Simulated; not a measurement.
# From Ni2Si to Ni2Ge

System: Ni2Si (P6₃/mmc, 6 atoms in the cell).
Method of run A: DFT PBEsol, scalar-relativistic, plane waves, PAW, spin-polarised.
System of run B: Ni2Ge (P6₃/mmc, 6 atoms in the cell).

On run A: The structure was made by swapping elements on the sites of another compound; it need not be a known phase. On run B: The structure derives from a Materials Project entry. Text and figures count atoms from 1; the logs count them from 0 in places.

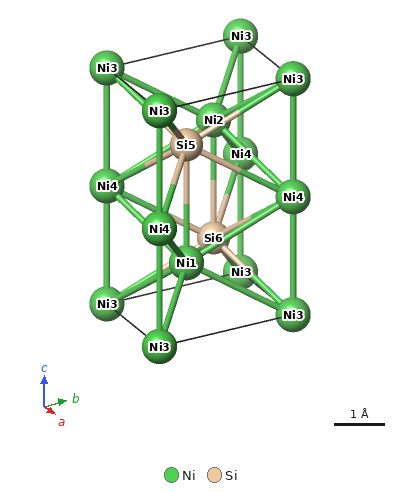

**Figure 1.** The structure (ball-and-stick view of the cell of the calculation, seen slightly off an axis; atoms are numbered from 1 in the order of the input). An atom can appear more than once, as a periodic image. Near neighbours in the periodic cell (some may lie outside the picture): Ni has 6 Ni at 2.57 Å and 5 Si at 2.26 to 2.47 Å; Ni has 8 Ni at 2.47 to 2.57 Å and 6 Si at 2.57 Å; Si has 11 Ni at 2.26 to 2.57 Å.

### Input file, run A
```yaml
crystal:
  lattice:
    - [3.9072750081, 0.0, 0.0]
    - [-1.953637504, 3.3837994166, 0.0]
    - [0.0, 0.0, 4.9323998944]
  atoms:
    - { symbol: Ni, position: [0.6666666667, 0.3333333333, 0.25], spin: 2.0 }
    - { symbol: Ni, position: [0.3333333333, 0.6666666667, 0.75], spin: 2.0 }
    - { symbol: Ni, position: [0.0, 0.0, 0.0], spin: 2.0 }
    - { symbol: Ni, position: [0.0, 0.0, 0.5], spin: 2.0 }
    - { symbol: Si, position: [0.6666666667, 0.3333333333, 0.75] }
    - { symbol: Si, position: [0.3333333333, 0.6666666667, 0.25] }
basis:
  ecutwfc: 420
kpoints:
  mp_grid: { grid: [6, 6, 4] }
hamiltonian:
  xc: pbesol
scf:
  occupations: { method: gaussian, width: 0.1 }
  lower_state_search: "off"
output:
  forces: true
  stress: true
  eigenvalues: true
  populations: true
magnetization:
  spin_polarized: true
```

Launched with:
```bash
dft run input.yaml --threads 2 --pin off --max-ram 5120MiB --backend cpu --events-out ev --progress --plain --runs-dir out
```

Hardware: 2 threads of Intel Xeon (Sapphire Rapids), 192 GiB of memory available, shared host.

### Output, shortened to warnings, some set-up lines, iterations and results (run A)
```
WARN: the starting moments were not kept: the SCF closed with an absolute magnetisation of 4.1e-6 μB, where they sum to 8 μB in size (4 sites). That is at most 0.1 of that sum. Measured as dr2_m measures the in/out step, that magnetisation stands 1.2e-11 eV from none, at or under the dr2_threshold of 1.0e-7 eV: it is no larger than a step whose dr2_m would equal this threshold. The system may …
Basis set: ecut = 420 eV, 1277 PW (Γ), exchange–correlation on 54×54×72 points (8 copies of the dense FFT grid, shifted against one another)
Symmetry: 24 space group operations
k-points: 21 of 144
Initial density: superposition of atomic densities (chi_scale 0.1, normalization cell)
[...]
SCF iter   1: F=—  HF=-24464.516155 eV  |F-HF|=—  |Δ(HF+E_count)|=         —  Δρ=1.96e-1 (↑1.38e-1 ↓1.96e-1)  dr2=3.13e0  dr2_m=1.65e1  M=1.543 μB ∫|m|=2.386 μB  β_m=0.30  …
SCF iter   2: F=—  HF=-24465.261226 eV  |F-HF|=—  |Δ(HF+E_count)|=   7.45e-1  Δρ=1.29e-1 (↑1.20e-1 ↓1.29e-1)  dr2=8.78e-1  dr2_m=9.09e0  M=1.416 μB ∫|m|=2.137 μB  β_m=0.65  …
SCF iter   3: F=—  HF=-24468.947322 eV  |F-HF|=—  |Δ(HF+E_count)|=    3.69e0  Δρ=1.37e-1 (↑7.97e-2 ↓1.37e-1)  dr2=1.88e1  dr2_m=8.72e-1  M=0.540 μB ∫|m|=0.875 μB  β_m=0.48  …
SCF iter   4: F=—  HF=-24466.483479 eV  |F-HF|=—  |Δ(HF+E_count)|=    2.46e0  Δρ=4.70e-2 (↑2.89e-2 ↓4.70e-2)  dr2=2.16e0  dr2_m=2.50e-1  M=0.267 μB ∫|m|=0.548 μB  β_m=0.36  …
SCF iter   5: F=—  HF=-24466.319565 eV  |F-HF|=—  |Δ(HF+E_count)|=   1.64e-1  Δρ=1.29e-2 (↑1.29e-2 ↓1.01e-2)  dr2=1.22e-2  dr2_m=7.33e-2  M=0.210 μB ∫|m|=0.445 μB  β_m=0.68  …
[... 6 lines ...]
SCF iter  12: F=—  HF=-24466.355832 eV  |F-HF|=—  |Δ(HF+E_count)|=   5.05e-6  Δρ=5.11e-5 (↑5.11e-5 ↓2.39e-5)  dr2=6.41e-7  dr2_m=7.34e-7  M=0.001 μB ∫|m|=0.001 μB  β_m=0.81  …
SCF iter  13: F=—  HF=-24466.355833 eV  |F-HF|=—  |Δ(HF+E_count)|=   2.92e-7  Δρ=1.77e-5 (↑1.77e-5 ↓8.03e-6)  dr2=1.92e-7  dr2_m=5.21e-8  M=0.000 μB ∫|m|=0.000 μB  β_m=0.91  …
SCF iter  14: F=-24466.355833 eV  HF=-24466.355833 eV  |F-HF|=1.15e-8  |Δ(HF+E_count)|=   2.33e-8  Δρ=3.92e-6 (↑2.61e-6 ↓3.92e-6)  dr2=1.42e-8  dr2_m=1.29e-9  M=0.000 μB …
SCF iter  15: F=-24466.355833 eV  HF=-24466.355833 eV  |F-HF|=1.86e-9  |Δ(HF+E_count)|=   1.14e-9  Δρ=1.14e-6 (↑9.18e-7 ↓1.14e-6)  dr2=2.10e-9  dr2_m=9.76e-12  M=0.000 μB …
SCF 1 converged in 15 iterations: F = -24466.355833 eV  dr2 = 2.10e-9
SCF converged after 15 iterations
Magnetization: 0.0000 μB (40.0000 up, 40.0000 down)
Absolute magnetization: 0.0000 μB (∫|ρ↑−ρ↓|, with the PAW one-centre terms)
Spin contamination: 0.0000 ħ² per cell (⟨S²⟩ above its minimum at these occupations)
Per-site moments (μB) at R_I (Å): [(-3.952356894056283e-7, 0.9305448395631642), (-3.952356891470341e-7, 0.9305448395631642), (1.2949716777706496e-6, 1.01730747822), (1.294971677629726e-6, 1.01730747822), (-9.062418738685523e-8, 0.9305448395631642), (-9.062418704846026e-8, 0.9305448395631642)]
Free energy (F): -24466.355833 eV
Harris-Foulkes:  -24466.355833 eV  (|F-HF|=1.86e-9)
Internal energy: -24466.343132 eV  (E = F + TS)
E sigma→0 (E₀):  -24466.349482 eV
Entropy (-TS):   -0.012701 eV (-2.117 meV/atom)
Fermi energy:    17.138290 eV
--- Per-component energies (eV) ---
  E_band       = -1140.137231
  E_kinetic    = 1229.782257
  E_local      = -15919.186404  (includes V_loc(G=0)·N_el)
  E_nonlocal   = 2602.140439
  E_hartree    = 6800.642954
  E_xc         = -453.751876
  E_vxc        = -539.653664  (∫ρ·V_xc dr)
  E_paw        = -7385.817117  (= ΣΔE_a)
  E_vpaw       = -2114.508447  (= ΣTr[D̂ρ^β])
  E_aug_tail   = 0.001961  (compensation charges beyond the density's cutoff)
  E_ewald      = -11341.007623
  E_core_change = 0.852277  (= ΣΔE_core)
  E_smearing   = -0.012701  (= −TS)
  E_closure    = -0.000000  (closes the sum)
  Σ components = -24466.355833   (vs F -24466.355833, Δ=0.00e0)
--- Forces (eV/Å), atoms counted from 1 ---
  atom   1  Ni    -0.00000000     0.00000000     0.00000000
  atom   2  Ni     0.00000000    -0.00000000     0.00000000
  atom   3  Ni     0.00000000     0.00000000    -0.00000000
  atom   4  Ni     0.00000000    -0.00000000     0.00000000
  atom   5  Si    -0.00000000     0.00000000     0.00000000
  atom   6  Si     0.00000000    -0.00000000     0.00000000
  max |Σ_I F_I| component: 3.24e-17 eV/Å
--- Stress (GPa, compression-positive) ---
       -6.166797       0.000000       0.000000
        0.000000      -6.166797       0.000000
        0.000000       0.000000      -3.426651
  P = ⅓ Tr σ = -5.2534 GPa (-52.534 kbar)
--- Löwdin populations: 6 sites ---
  site symbol       q [e]    m [muB]
     0     Ni     17.5823    -0.0000
     1     Ni     17.5823    -0.0000
     2     Ni     17.5507     0.0000
     3     Ni     17.5507     0.0000
     4     Si      4.4257    -0.0000
     5     Si      4.4257    -0.0000
  spilling = 0.011033 (of n_electrons = 80.000000)
```

For run B the input was changed thus:
```diff
-    - [3.9072750081, 0.0, 0.0]
-    - [-1.953637504, 3.3837994166, 0.0]
-    - [0.0, 0.0, 4.9323998944]
+    - [3.9798102787, 0.0, 0.0]
+    - [-1.9899051393, 3.4466168036, 0.0]
+    - [0.0, 0.0, 5.02387811]
-    - { symbol: Ni, position: [0.6666666667, 0.3333333333, 0.25], spin: 2.0 }
-    - { symbol: Ni, position: [0.3333333333, 0.6666666667, 0.75], spin: 2.0 }
+    - { symbol: Ni, position: [0.66666667, 0.33333333, 0.25], spin: 2.0 }
+    - { symbol: Ni, position: [0.33333333, 0.66666667, 0.75], spin: 2.0 }
-    - { symbol: Si, position: [0.6666666667, 0.3333333333, 0.75] }
-    - { symbol: Si, position: [0.3333333333, 0.6666666667, 0.25] }
+    - { symbol: Ge, position: [0.66666667, 0.33333333, 0.75] }
+    - { symbol: Ge, position: [0.33333333, 0.66666667, 0.25] }
```

How does run B compare with run A?

The total energies belong to different systems, so their difference says nothing on which is more stable or more accurate. The pressure goes from −5.25 to −1.30 GPa. The volume per atom goes from 10.87 to 11.49 Å³. The SCF takes 17 iterations against 15. The plane waves at Γ go from 1277 to 1397.

### Output, shortened to warnings, some set-up lines, iterations and results (run B)
```
WARN: the starting moments were not kept: the SCF closed with an absolute magnetisation of 4.2e-6 μB, where they sum to 8 μB in size (4 sites). That is at most 0.1 of that sum. Measured as dr2_m measures the in/out step, that magnetisation stands 1.0e-11 eV from none, at or under the dr2_threshold of 1.0e-7 eV: it is no larger than a step whose dr2_m would equal this threshold. The system may …
Basis set: ecut = 420 eV, 1397 PW (Γ), exchange–correlation on 54×54×72 points (8 copies of the dense FFT grid, shifted against one another)
Symmetry: 24 space group operations
k-points: 21 of 144
Initial density: superposition of atomic densities (chi_scale 0.1, normalization cell)
[...]
SCF iter   1: F=—  HF=-31727.603487 eV  |F-HF|=—  |Δ(HF+E_count)|=         —  Δρ=2.11e-1 (↑1.19e-1 ↓2.11e-1)  dr2=6.45e0  dr2_m=1.69e1  M=1.509 μB ∫|m|=2.286 μB  β_m=0.30  …
SCF iter   2: F=—  HF=-31726.859918 eV  |F-HF|=—  |Δ(HF+E_count)|=   7.44e-1  Δρ=1.55e-1 (↑1.55e-1 ↓1.43e-1)  dr2=5.67e-1  dr2_m=1.39e1  M=2.045 μB ∫|m|=2.838 μB  β_m=0.30  …
SCF iter   3: F=—  HF=-31727.653657 eV  |F-HF|=—  |Δ(HF+E_count)|=   7.94e-1  Δρ=1.33e-1 (↑1.14e-1 ↓1.33e-1)  dr2=7.59e-1  dr2_m=9.51e0  M=1.491 μB ∫|m|=2.259 μB  β_m=0.56  …
SCF iter   4: F=—  HF=-31731.683121 eV  |F-HF|=—  |Δ(HF+E_count)|=    4.03e0  Δρ=1.29e-1 (↑1.29e-1 ↓1.13e-1)  dr2=2.53e1  dr2_m=3.56e-1  M=0.441 μB ∫|m|=0.770 μB  β_m=0.45  …
SCF iter   5: F=—  HF=-31729.220103 eV  |F-HF|=—  |Δ(HF+E_count)|=    2.46e0  Δρ=5.25e-2 (↑5.25e-2 ↓4.75e-2)  dr2=4.73e0  dr2_m=8.21e-2  M=-0.045 μB ∫|m|=0.178 μB  β_m=0.32  …
[... 8 lines ...]
SCF iter  14: F=—  HF=-31728.923429 eV  |F-HF|=—  |Δ(HF+E_count)|=   9.73e-9  Δρ=1.16e-5 (↑9.57e-6 ↓1.16e-5)  dr2=2.19e-7  dr2_m=1.40e-9  M=-0.000 μB ∫|m|=0.000 μB  β_m=0.99  …
SCF iter  15: F=—  HF=-31728.923429 eV  |F-HF|=—  |Δ(HF+E_count)|=   1.90e-9  Δρ=1.25e-5 (↑1.25e-5 ↓1.22e-5)  dr2=3.32e-7  dr2_m=1.84e-10  M=-0.000 μB ∫|m|=0.000 μB  β_m=0.72 …
SCF iter  16: F=—  HF=-31728.923429 eV  |F-HF|=—  |Δ(HF+E_count)|=   1.35e-8  Δρ=7.46e-6 (↑7.46e-6 ↓7.34e-6)  dr2=1.20e-7  dr2_m=3.99e-11  M=-0.000 μB ∫|m|=0.000 μB  β_m=0.86 …
SCF iter  17: F=-31728.923429 eV  HF=-31728.923429 eV  |F-HF|=1.54e-8  |Δ(HF+E_count)|=   6.94e-9  Δρ=2.62e-6 (↑2.62e-6 ↓2.62e-6)  dr2=1.52e-8  dr2_m=7.93e-12  M=-0.000 μB …
SCF 1 converged in 17 iterations: F = -31728.923429 eV  dr2 = 1.52e-8
SCF converged after 17 iterations
Magnetization: -0.0000 μB (50.0000 up, 50.0000 down)
Absolute magnetization: 0.0000 μB (∫|ρ↑−ρ↓|, with the PAW one-centre terms)
Spin contamination: 0.0000 ħ² per cell (⟨S²⟩ above its minimum at these occupations)
Per-site moments (μB) at R_I (Å): [(-3.7233490879777906e-7, 0.9478196209895361), (-3.723349088118028e-7, 0.9478196209895361), (-1.1738723993874691e-6, 1.0361748601875), (-1.1738723994389054e-6, 1.0361748601875), (-1.2550742329580609e-9, 0.9478196209895361), (-1.255073957785612e-9, …
Free energy (F): -31728.923429 eV
Harris-Foulkes:  -31728.923429 eV  (|F-HF|=1.54e-8)
Internal energy: -31728.910896 eV  (E = F + TS)
E sigma→0 (E₀):  -31728.917163 eV
Entropy (-TS):   -0.012533 eV (-2.089 meV/atom)
Fermi energy:    18.080490 eV
--- Per-component energies (eV) ---
  E_band       = -1188.951142
  E_kinetic    = 1370.427482
  E_local      = -17792.007538  (includes V_loc(G=0)·N_el)
  E_nonlocal   = 3406.636276
  E_hartree    = 7577.200580
  E_xc         = -491.799374
  E_vxc        = -572.219079  (∫ρ·V_xc dr)
  E_paw        = -10357.674490  (= ΣΔE_a)
  E_vpaw       = -2756.192100  (= ΣTr[D̂ρ^β])
  E_aug_tail   = 0.002117  (compensation charges beyond the density's cutoff)
  E_ewald      = -15444.320977
  E_core_change = 2.625028  (= ΣΔE_core)
  E_smearing   = -0.012533  (= −TS)
  E_closure    = -0.000000  (closes the sum)
  Σ components = -31728.923429   (vs F -31728.923429, Δ=0.00e0)
--- Forces (eV/Å), atoms counted from 1 ---
  atom   1  Ni    -0.00000000     0.00000000     0.00000000
  atom   2  Ni     0.00000000    -0.00000000     0.00000000
  atom   3  Ni    -0.00000000    -0.00000000     0.00000000
  atom   4  Ni    -0.00000000     0.00000000    -0.00000000
  atom   5  Ge     0.00000000     0.00000000     0.00000000
  atom   6  Ge    -0.00000000    -0.00000000     0.00000000
  max |Σ_I F_I| component: 2.78e-17 eV/Å
--- Stress (GPa, compression-positive) ---
       -1.318756      -0.000000       0.000000
        0.000000      -1.318756       0.000000
        0.000000       0.000000      -1.250772
  P = ⅓ Tr σ = -1.2961 GPa (-12.961 kbar)
--- Löwdin populations: 6 sites ---
  site symbol       q [e]    m [muB]
     0     Ni     17.5551    -0.0000
     1     Ni     17.5551    -0.0000
     2     Ni     17.5348    -0.0000
     3     Ni     17.5348    -0.0000
     4     Ge     14.5531     0.0000
     5     Ge     14.5531     0.0000
  spilling = 0.007140 (of n_electrons = 100.000000)
```

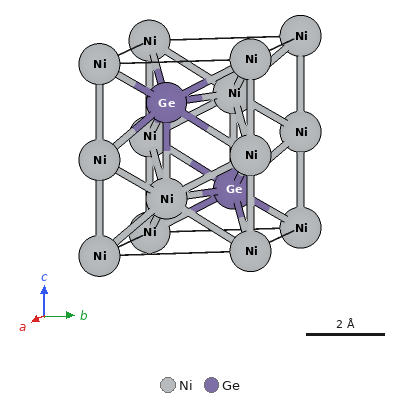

**Figure 2.** The input structure of run B (ball-and-stick view of the cell of the calculation, seen slightly off an axis). An atom can appear more than once, as a periodic image.

### The two runs side by side

| quantity | run A | run B |
| --- | --- | --- |
| outcome | converged | converged |
| free energy per atom (eV) | −4077.7260 | −5288.1539 |
| energy per atom, smearing taken to zero (eV) | −4077.7249 | −5288.1529 |
| gap on the mesh (eV) | 0.00 | 0.00 |
| net moment of the cell (μB) | 0.00 | 0.00 |
| absolute moment of the cell (μB) | 0.00 | 0.00 |
| pressure (GPa) | −5.25 | −1.30 |
| volume per atom (Å³) | 10.87 | 11.49 |
| largest force (eV/Å) | 0.000 | 0.000 |
| SCF iterations | 15 | 17 |
| irreducible k-points | 21 | 21 |
| plane waves at Γ | 1277 | 1397 |
| wall time (shared host) | 9.7 s | 13 s |

For both runs: Warnings: starting moments were lost or changed. For run A: The cell is under a tension of 5.3 GPa at this level, so it is not at its volume of zero pressure.
